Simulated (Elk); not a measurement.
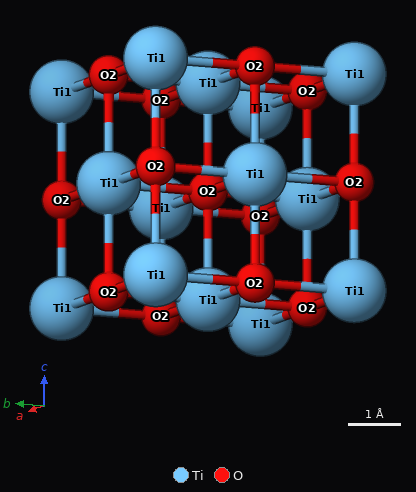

Fig. 1: The input geometry (ball-and-stick view of the cell 4 times as large as that of the calculation, set on its symmetry axes, seen at an oblique angle; atoms are numbered from 1 in the order of the input). Near neighbours in the crystal (not all of them lie inside the picture): Ti has 6 O at 2.15 Å; O has 6 Ti at 2.15 Å.

**Field-gradient calculation, with input and output: TiO (part 1 of 2)**

- system: TiO (Fm-3m, 2 atoms in the cell)
- method: DFT, PBE, all-electron APW+lo, Dirac cores, scalar-relativistic bands, no spin polarisation (Elk 11.2.3 (patched build))

The structure derives from an entry of the Crystallography Open Database. The run did not end well. It belongs to a series of runs on one base structure; here: linear mixing, beta0 = 0.8.

Standard output:
```
┌─────────────────────────────────┐
│ Elk code version 11.2.3 started │
└─────────────────────────────────┘

┌──────────────────┐
│ Current task : 0 │
└──────────────────┘

Warning(linengy): could not find 1 linearisation energies in s.c. loop 4

Warning(linengy): could not find 2 linearisation energies in s.c. loop 5

Warning(linengy): could not find 1 linearisation energies in s.c. loop 6

Warning(linengy): could not find 2 linearisation energies in s.c. loop 7

Warning(linengy): could not find 1 linearisation energies in s.c. loop 8

Warning(linengy): could not find 2 linearisation energies in s.c. loop 9

Warning(linengy): could not find 1 linearisation energies in s.c. loop 10

Warning(linengy): could not find 2 linearisation energies in s.c. loop 11

Warning(linengy): could not find 1 linearisation energies in s.c. loop 12

Warning(linengy): could not find 2 linearisation energies in s.c. loop 13

Warning(linengy): could not find 1 linearisation energies in s.c. loop 14

Warning(linengy): could not find 2 linearisation energies in s.c. loop 15

Warning(linengy): could not find 1 linearisation energies in s.c. loop 16

Warning(linengy): could not find 2 linearisation energies in s.c. loop 17

Warning(linengy): could not find 1 linearisation energies in s.c. loop 18

Warning(linengy): could not find 2 linearisation energies in s.c. loop 19

Warning(linengy): could not find 1 linearisation energies in s.c. loop 20

Warning(linengy): could not find 2 linearisation energies in s.c. loop 21

Warning(linengy): could not find 1 linearisation energies in s.c. loop 22

Warning(linengy): could not find 2 linearisation energies in s.c. loop 23

Warning(linengy): could not find 1 linearisation energies in s.c. loop 24

Warning(linengy): could not find 2 linearisation energies in s.c. loop 25

Warning(linengy): could not find 1 linearisation energies in s.c. loop 26

Warning(linengy): could not find 2 linearisation energies in s.c. loop 27

Warning(linengy): could not find 1 linearisation energies in s.c. loop 28

Warning(linengy): could not find 2 linearisation energies in s.c. loop 29

Warning(linengy): could not find 1 linearisation energies in s.c. loop 30

Warning(linengy): could not find 2 linearisation energies in s.c. loop 31

Warning(linengy): could not find 1 linearisation energies in s.c. loop 32

Warning(linengy): could not find 2 linearisation energies in s.c. loop 33

Warning(linengy): could not find 1 linearisation energies in s.c. loop 34

Warning(linengy): could not find 2 linearisation energies in s.c. loop 35

Warning(linengy): could not find 1 linearisation energies in s.c. loop 36

Warning(linengy): could not find 2 linearisation energies in s.c. loop 37

Warning(linengy): could not find 1 linearisation energies in s.c. loop 38

Warning(linengy): could not find 2 linearisation energies in s.c. loop 39

Warning(linengy): could not find 1 linearisation energies in s.c. loop 40

Warning(linengy): could not find 2 linearisation energies in s.c. loop 41

Warning(linengy): could not find 1 linearisation energies in s.c. loop 42

Warning(linengy): could not find 2 linearisation energies in s.c. loop 43

Warning(linengy): could not find 1 linearisation energies in s.c. loop 44

Warning(linengy): could not find 2 linearisation energies in s.c. loop 45

Warning(linengy): could not find 1 linearisation energies in s.c. loop 46

Warning(linengy): could not find 2 linearisation energies in s.c. loop 47

Warning(linengy): could not find 1 linearisation energies in s.c. loop 48

Warning(linengy): could not find 2 linearisation energies in s.c. loop 49

Warning(linengy): could not find 1 linearisation energies in s.c. loop 50

Warning(linengy): could not find 2 linearisation energies in s.c. loop 51

Warning(linengy): could not find 1 linearisation energies in s.c. loop 52

Warning(linengy): could not find 2 linearisation energies in s.c. loop 53

Warning(linengy): could not find 1 linearisation energies in s.c. loop 54

Warning(linengy): could not find 2 linearisation energies in s.c. loop 55

Warning(linengy): could not find 1 linearisation energies in s.c. loop 56

Warning(linengy): could not find 2 linearisation energies in s.c. loop 57

Warning(linengy): could not find 1 linearisation energies in s.c. loop 58

Warning(linengy): could not find 2 linearisation energies in s.c. loop 59

Warning(gndstate): failed to reach self-consistency after 60 loops

Warning(linengy): could not find 1 linearisation energies in s.c. loop 60

Warning(wrtlin): forces by the species files' one radial function for each l
 from d on can be 45 meV/Angstrom off; nxlo 2 with lorbcnd mends it

Warning(wrtlin): the occupied levels lie far from the species files' linearisation
 energy, as in boxes, molecules and slabs, so that totals stand high :    1.461398387
 autolinengy with lorbcnd and nxlo 2 mends most of it

Warning(gndstate): forces or DFT+U at lmaxo under 8 : 7
 silicon's forces are 2 per cent off at 6: type lmaxo 8 and lmaxapw 10

Warning(gndstate): forces can be off the total's slope: 2 to 8 per cent in diamond at rgkmax 7
 and under, 4e-4 Ha/bohr in iron by PBE: check them with a larger rgkmax

┌────────────────────┐
│ Current task : 110 │
└────────────────────┘

Warning(linengy): could not find 2 linearisation energies in s.c. loop 1

Warning(rhonorm): total charge density incorrect for s.c. loop 1
 Calculated :    33.21328717
 Required   :    30.00000000

Info(mossbauer):
 Mossbauer parameters written to MOSSBAUER.OUT

┌────────────────────┐
│ Current task : 115 │
└────────────────────┘

Info(writeefg): electric field gradient written to EFG.OUT

┌──────────────────┐
│ Elk code stopped │
└──────────────────┘
```

INFO.OUT (set-up, first and last loops):
```
┌─────────────────────────┐
│ Elk code version 11.2.3 │
└─────────────────────────┘

All units are atomic (Hartree, Bohr, etc.)

┌─────────────────────────────────────────────────┐
│ Ground-state run starting from atomic densities │
└─────────────────────────────────────────────────┘

Lattice vectors :
   0.000000000       4.056297127       4.056297127
   4.056297127       0.000000000       4.056297127
   4.056297127       4.056297127       0.000000000

Reciprocal lattice vectors :
 -0.7744976651      0.7744976651      0.7744976651
  0.7744976651     -0.7744976651      0.7744976651
  0.7744976651      0.7744976651     -0.7744976651

Unit cell volume      :    133.4809458
Brillouin zone volume :    1.858319268

Muffin-tin inner radius fraction :   0.1000000000E-01

Nuclei treated as point charges

Species : 1 (Ti)
 parameters loaded from : Ti.in
 name : titanium
 nuclear charge    :   -22.00000000
 electronic charge :    22.00000000
 atomic mass :    87256.20317
 muffin-tin radius :    2.120000000
 number of radial points in muffin-tin :    997
 inner part over the whole radius :   0.9475731145E-02
 number on inner part of muffin-tin    :    709
 approximate nuclear radius :   0.6805665174E-04
 number of mesh points to nuclear radius :    357
 atomic positions (lattice), magnetic fields (Cartesian) :
  1 :   0.00000000  0.00000000  0.00000000    0.00000000  0.00000000  0.00000000

Species : 2 (O)
 parameters loaded from : O.in
 name : oxygen
 nuclear charge    :   -8.000000000
 electronic charge :    8.000000000
 atomic mass :    29165.12205
 muffin-tin radius :    1.590000000
 number of radial points in muffin-tin :    597
 inner part over the whole radius :   0.9788636916E-02
 number on inner part of muffin-tin    :    417
 approximate nuclear radius :   0.5115538663E-04
 number of mesh points to nuclear radius :    195
 atomic positions (lattice), magnetic fields (Cartesian) :
  1 :   0.50000000  0.50000000  0.50000000    0.00000000  0.00000000  0.00000000

Total number of atoms per unit cell :    2
Total muffin-tin volume :    56.74892126
 ratio of muffin-tin to unit cell volume :   0.4251462328

Spin treatment :
 spin-unpolarised

Number of Bravais lattice symmetries :   48
Number of crystal symmetries         :   48
Crystal has inversion symmetry
Real symmetric eigensolver will be used

k-point grid :     12    12    12
k-point offset :    0.000000000       0.000000000       0.000000000
k-point set is reduced with full crystal symmetry group
Total number of k-points :       72

Muffin-tin radius times maximum |G+k| :    8.000000000
 using average radius
Maximum |G+k| for APW functions       :    4.312668464
Maximum (1/2)|G+k|²                   :    9.299554639
Maximum |G| for potential and density :    16.00000000
Constant for pseudocharge density :    8
 order of it for each species :   15  15
 order of it for pair densities of each species (exact exchange by exxq0 0: 16) :   15   9
Radial integration step length :    4

G-vector grid sizes :     30    30    30
Number of G-vectors :     9257

Maximum angular momentum used for
 APW functions            :   10
 outer part of muffin-tin :    7
 inner part of muffin-tin :    3

Total nuclear charge    :   -30.00000000
Total core charge       :    12.00000000
Total valence charge    :    18.00000000
Total excess charge     :    0.000000000
Total electronic charge :    30.00000000

Effective Wigner radius, rₛ :    1.020320166

Number of empty states         :     16
Total number of valence states :     26
Total number of core states    :     12

Third-order local-orbitals added for an l without core states : T
Total number of local-orbitals :     26

Exchange-correlation functional :     20     0     0
 Perdew-Burke-Ernzerhof, Phys. Rev. Lett. 77, 3865 (1996)
 gradient requirement :    1
 generalised gradient approximation (GGA)

Smearing type :    3
 Fermi-Dirac
Smearing width :   0.3000000000E-02
Effective electronic temperature (K) :    947.3250744

Mixing type :    0
 Linear mixing

Kohn-Sham potential initialised from atomic data

┌──────────────────────────────┐
│ Self-consistent loop started │
└──────────────────────────────┘

┌─────────────────┐
│ Loop number : 1 │
└─────────────────┘

Energies :
 Fermi                       :     0.35125596182959
 sum of occupied eigenvalues :     -535.89671416026
 electron kinetic            :      935.04630914103
 core electron kinetic       :      851.81609544624
 Coulomb                     :     -1815.2994815227
 Coulomb potential           :     -1404.6972620623
 nuclear-nuclear             :     -178.49348214798
 electron-nuclear            :     -1874.3554680937
 Hartree                     :      237.54946871897
 Madelung                    :     -1112.9508504916
 xc potential                :     -66.245761239004
 exchange                    :     -49.640651054480
 correlation                 :     -1.2425162446563
 electron entropic           :    -0.84376839157740E-03
 total energy                :     -931.13718344921

Density of states at Fermi energy :    27.64485133
 (states/Hartree/unit cell)

Estimated indirect band gap :   0.1886192649E-02
 from k-point 2 to k-point 25
Estimated direct band gap   :   0.1729049078E-01
 at k-point 60

Charges :
 core                        :    12.00000000
 valence                     :    18.00000000
 interstitial                :    2.861267697
 muffin-tins (core leakage)
  species : 1 (Ti)
   atom 1                    :    19.54787430     ( -0.2364831904E-06)
  species : 2 (O)
   atom 1                    :    7.590857999     ( -0.1945329258E-06)
 total in muffin-tins        :    27.13873230
 total calculated charge     :    29.99946074
 total charge                :    30.00000000
 error                       :   0.5392636183E-03

┌─────────────────┐
│ Loop number : 2 │
└─────────────────┘

Energies :
 Fermi                       :     0.39074455998979
 sum of occupied eigenvalues :     -534.20607631293
 electron kinetic            :      931.39043436835
 core electron kinetic       :      846.27605108042
 Coulomb                     :     -1816.8125352274
 Coulomb potential           :     -1397.7285190529
 nuclear-nuclear             :     -178.49348214798
 electron-nuclear            :     -1884.4256916980
 Hartree                     :      246.10663861863
 Madelung                    :     -1117.9482757009
 xc potential                :     -67.867991628371
 exchange                    :     -49.598203616377
 correlation                 :     -1.2686313695145
 electron entropic           :    -0.15528855424854E-02
 total energy                :     -936.29048873044

Density of states at Fermi energy :    50.92471634
 (states/Hartree/unit cell)

Estimated indirect band gap :   0.5492006030E-03
 from k-point 5 to k-point 17
Estimated direct band gap   :   0.8562398260E-02
 at k-point 15
```

Timing: the Elk run behind this (2 atoms in its input) lasted 2.5 min of wall time on one thread (processor not recorded).
